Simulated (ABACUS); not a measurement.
Run report: CaF$_{2}$, band-structure run (part 1 of 2)

System: CaF$_{2}$ (Fm-3m, 3 atoms in the cell).
Method: Kohn-Sham DFT of a periodic cell, LDA, GBRV ultrasoft 1.5 LDA, no spin polarisation (ABACUS 3.10.1).

The structure derives from an entry of the Crystallography Open Database. It belongs to a series of runs on one base structure; here: bands on the converged density.

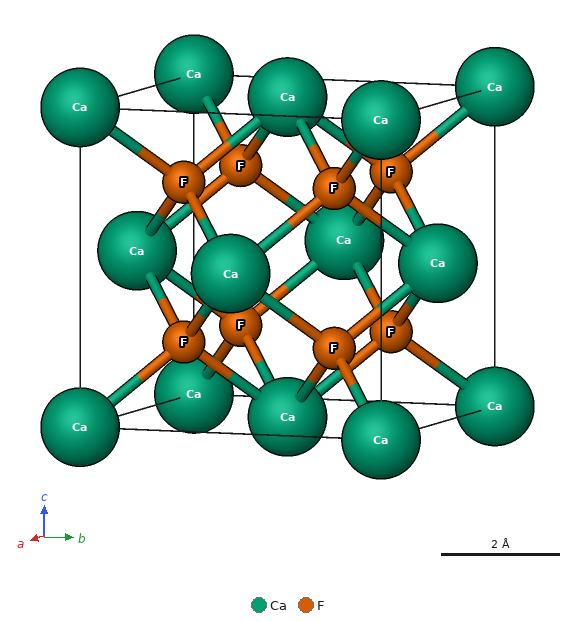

Figure 1. The input geometry (ball-and-stick view of the cell 4 times as large as that of the calculation, set on its symmetry axes, seen slightly off an axis). An atom can appear more than once, as a periodic image.

The input:
```
INPUT_PARAMETERS
suffix              CaF2
calculation         nscf
basis_type          pw
pseudo_dir          ./
symmetry            -1
dft_functional      pz
ecutwfc             40.0
pseudo_rcut         10
nspin               1
nbands              22
ks_solver           dav
smearing_method     fd
smearing_sigma      0.00367493
scf_thr             1e-08
scf_nmax            100
mixing_type         broyden
mixing_beta         0.7
ecutrho             320.0
init_chg            file
pw_diag_thr         1e-07
out_band            1
kpar                4
```

File STRU:
```
ATOMIC_SPECIES
Ca 40.0780 ca_lda_v1.uspp.F.UPF
F 18.9984 f_lda_v1.4.uspp.F.UPF

LATTICE_CONSTANT
7.2985328152

LATTICE_VECTORS
0.0000000000 0.7071067812 0.7071067812
0.7071067812 0.0000000000 0.7071067812
0.7071067812 0.7071067812 0.0000000000

ATOMIC_POSITIONS
Cartesian

Ca
0.0
1
0.0000000000 0.0000000000 0.0000000000 1 1 1

F
0.0
2
1.0606601718 1.0606601718 1.0606601718 1 1 1
0.3535533906 0.3535533906 0.3535533906 1 1 1
```

File KPT:
```
K_POINTS
12
Line
0.00000000 0.00000000 0.00000000 10 // G
0.50000000 0.00000000 0.50000000 10 // X
0.50000000 0.25000000 0.75000000 10 // W
0.37500000 0.37500000 0.75000000 10 // K
0.00000000 0.00000000 0.00000000 10 // G
0.50000000 0.50000000 0.50000000 10 // L
0.62500000 0.25000000 0.62500000 10 // U
0.50000000 0.25000000 0.75000000 10 // W
0.50000000 0.50000000 0.50000000 10 // L
0.37500000 0.37500000 0.75000000 1 // K
0.62500000 0.25000000 0.62500000 10 // U
0.50000000 0.00000000 0.50000000 1 // X
```

Launched with:
```bash
OMP_NUM_THREADS=1 mpirun -np 4 abacus > log
```

What the program printed:
```
ABACUS v3.10.1

               Atomic-orbital Based Ab-initio Computation at UStc

 ------------------------------------------------------------------------------------

 READING GENERAL INFORMATION
                           global_out_dir = OUT.CaF2/
                           global_in_card = INPUT
                               pseudo_dir = ./
                              orbital_dir =
                                    DSIZE = 4
                                    GSIZE = 1

 READING UNITCELL INFORMATION
                                    ntype = 2
                  lattice constant (Bohr) = 7.29853
              lattice constant (Angstrom) = 3.86222

 READING ATOM TYPE 1
                               atom label = Ca
                      L=0, number of zeta = 1
                      L=1, number of zeta = 1
                      L=2, number of zeta = 1
             number of atom for this type = 1

 READING ATOM TYPE 2
                               atom label = F
                      L=0, number of zeta = 1
                      L=1, number of zeta = 1
                      L=2, number of zeta = 1
             number of atom for this type = 2

                        TOTAL ATOM NUMBER = 3
CARTESIAN COORDINATES ( UNIT =       7.298532815200 Bohr ).
    atom                   x                   y                   z     mag                  vx                  vy                  vz
tauc_Ca1            0.0000000000        0.0000000000        0.0000000000  0.0000        0.0000000000        0.0000000000        0.0000000000
tauc_F1            1.0606601718        1.0606601718        1.0606601718  0.0000        0.0000000000        0.0000000000        0.0000000000
tauc_F2            0.3535533906        0.3535533906        0.3535533906  0.0000        0.0000000000        0.0000000000        0.0000000000

                          Volume (Bohr^3) = 274.911
                             Volume (A^3) = 40.7375

 Lattice vectors: (Cartesian coordinate: in unit of a_0)
                   +0           +0.707107           +0.707107
            +0.707107                  +0           +0.707107
            +0.707107           +0.707107                  +0
 Reciprocal vectors: (Cartesian coordinate: in unit of 2 pi/a_0)
            -0.707107           +0.707107           +0.707107
            +0.707107           -0.707107           +0.707107
            +0.707107           +0.707107           -0.707107
 The esolver type has been set to : ksdft_pw

                PAO radial cut off (Bohr) = 10

 Read in pseudopotential file is ca_lda_v1.uspp.F.UPF
                     pseudopotential type = US
          exchange-correlation functional = PZ
                 nonlocal core correction = 1
                        valence electrons = 10
                                     lmax = 2
                           number of zeta = 4
                     number of projectors = 6
                           L of projector = 0
                           L of projector = 0
                           L of projector = 1
                           L of projector = 1
                           L of projector = 2
                           L of projector = 2
                PAO radial cut off (Bohr) = 10

 Read in pseudopotential file is f_lda_v1.4.uspp.F.UPF
                     pseudopotential type = US
          exchange-correlation functional = PZ
                 nonlocal core correction = 0
                        valence electrons = 7
                                     lmax = 1
                           number of zeta = 2
                     number of projectors = 4
                           L of projector = 0
                           L of projector = 0
                           L of projector = 1
                           L of projector = 1
     initial pseudo atomic orbital number = 18

 SETUP THE ELECTRONS NUMBER
            electron number of element Ca = 10
      total electron number of element Ca = 10
             electron number of element F = 7
       total electron number of element F = 14
            AUTOSET number of electrons:  = 24
                           occupied bands = 12
                                   NBANDS = 22
                                   NLOCAL = 27

%%%%%%%%%%%%%%%%%%%%%%%%%%%%%%%%%%%%%%%%%%%%%%%%%%%%%%%%%%%%%%%%%%%%%%%%%%%%%%%%%%%%%%%%%%%%%%%%%%%%%%%%%%
 Warning: the number of valence electrons in pseudopotential > 2 for Ca: [Ar] 4s2
 Pseudopotentials with additional electrons can yield (more) accurate outcomes, but may be less efficient.
 If you're confident that your chosen pseudopotential is appropriate, you can safely ignore this warning.
%%%%%%%%%%%%%%%%%%%%%%%%%%%%%%%%%%%%%%%%%%%%%%%%%%%%%%%%%%%%%%%%%%%%%%%%%%%%%%%%%%%%%%%%%%%%%%%%%%%%%%%%%%

 SETUP THE PLANE WAVE BASIS
 energy cutoff for charge/potential (unit:Ry) = 160
            fft grid for charge/potential = [ 30, 30, 30 ]
                        fft grid division = [ 1, 1, 1 ]
        big fft grid for charge/potential = [ 45, 45, 45 ]
                                     nbxx = 91125
                                     nrxx = 27000

 SETUP PLANE WAVES FOR CHARGE/POTENTIAL
                    number of plane waves = 9377
                         number of sticks = 583

 PARALLEL PW FOR CHARGE/POTENTIAL
     PROC   COLUMNS(POT)             PW
        1            583           9377
 --------------- sum -------------------
        1            583           9377
                            number of |g| = 146
                                  max |g| = 214
                                  min |g| = 0

 energy cutoff for dense charge/potential (unit:Ry) = 320
      fft grid for dense charge/potential = [ 45, 45, 45 ]
                                     nrxx = 91125

 SETUP PLANE WAVES FOR dense CHARGE/POTENTIAL
                    number of plane waves = 26469
                         number of sticks = 1159

 PARALLEL PW FOR dense CHARGE/POTENTIAL
     PROC   COLUMNS(POT)             PW
        1           1159          26469
 --------------- sum -------------------
        1           1159          26469
                            number of |g| = 290
                                  max |g| = 429.5
                                  min |g| = 0

----------- Double Check Mixing Parameters Begin ------------
mixing_type: broyden
mixing_beta: 0.7
mixing_gg0: 1
mixing_gg0_min: 0.1
mixing_ndim: 8
----------- Double Check Mixing Parameters End ------------

 SETUP K-POINTS
                                    nspin = 1
                                   nkstot = 102
K-POINTS DIRECT COORDINATES
 KPOINTS    DIRECT_X    DIRECT_Y    DIRECT_Z  WEIGHT
       1  0.00000000  0.00000000  0.00000000  1.0000
       2  0.05000000  0.00000000  0.05000000  1.0000
       3  0.10000000  0.00000000  0.10000000  1.0000
       4  0.15000000  0.00000000  0.15000000  1.0000
       5  0.20000000  0.00000000  0.20000000  1.0000
       6  0.25000000  0.00000000  0.25000000  1.0000
       7  0.30000000  0.00000000  0.30000000  1.0000
       8  0.35000000  0.00000000  0.35000000  1.0000
       9  0.40000000  0.00000000  0.40000000  1.0000
      10  0.45000000  0.00000000  0.45000000  1.0000
      11  0.50000000  0.00000000  0.50000000  1.0000
      12  0.50000000  0.02500000  0.52500000  1.0000
      13  0.50000000  0.05000000  0.55000000  1.0000
      14  0.50000000  0.07500000  0.57500000  1.0000
      15  0.50000000  0.10000000  0.60000000  1.0000
      16  0.50000000  0.12500000  0.62500000  1.0000
      17  0.50000000  0.15000000  0.65000000  1.0000
      18  0.50000000  0.17500000  0.67500000  1.0000
      19  0.50000000  0.20000000  0.70000000  1.0000
      20  0.50000000  0.22500000  0.72500000  1.0000
      21  0.50000000  0.25000000  0.75000000  1.0000
      22  0.48750000  0.26250000  0.75000000  1.0000
      23  0.47500000  0.27500000  0.75000000  1.0000
      24  0.46250000  0.28750000  0.75000000  1.0000
      25  0.45000000  0.30000000  0.75000000  1.0000
      26  0.43750000  0.31250000  0.75000000  1.0000
      27  0.42500000  0.32500000  0.75000000  1.0000
      28  0.41250000  0.33750000  0.75000000  1.0000
      29  0.40000000  0.35000000  0.75000000  1.0000
      30  0.38750000  0.36250000  0.75000000  1.0000
[... 72 further k points ...]

           k-point number in this process = 26
       minimum distributed K point number = 25

[... K-POINTS CARTESIAN COORDINATES: 26 rows ...]

[... K-POINTS DIRECT COORDINATES: 26 rows ...]

 SETUP PLANE WAVES FOR WAVE FUNCTIONS
     energy cutoff for wavefunc (unit:Ry) = 40
              fft grid for wave functions = [ 30, 30, 30 ]
                    number of plane waves = 1639
                         number of sticks = 187

 PARALLEL PW FOR WAVE FUNCTIONS
     PROC   COLUMNS(POT)             PW
        1            187           1639
 --------------- sum -------------------
        1            187           1639

 SETUP NONLOCAL PSEUDOPOTENTIALS IN PLANE WAVE BASIS
 Ca non-local projectors:
 projector 1 L=0
 projector 2 L=0
 projector 3 L=1
 projector 4 L=1
 projector 5 L=2
 projector 6 L=2
 F non-local projectors:
 projector 1 L=0
 projector 2 L=0
 projector 3 L=1
 projector 4 L=1
      TOTAL NUMBER OF NONLOCAL PROJECTORS = 34

 Init Non-Local PseudoPotential table :
 Init Non-Local-Pseudopotential done.

                                     npwx = 1211

 Make real space PAO into reciprocal space.
       max mesh points in Pseudopotential = 667
     dq(describe PAO in reciprocal space) = 0.01
                                    max q = 763

 number of pseudo atomic orbitals for Ca is 4
WARNING: norm of atomic wavefunction # 3 of atomic type Ca is 0.998817, renormalized
WARNING: norm of atomic wavefunction # 4 of atomic type Ca is 0.999436, renormalized
```
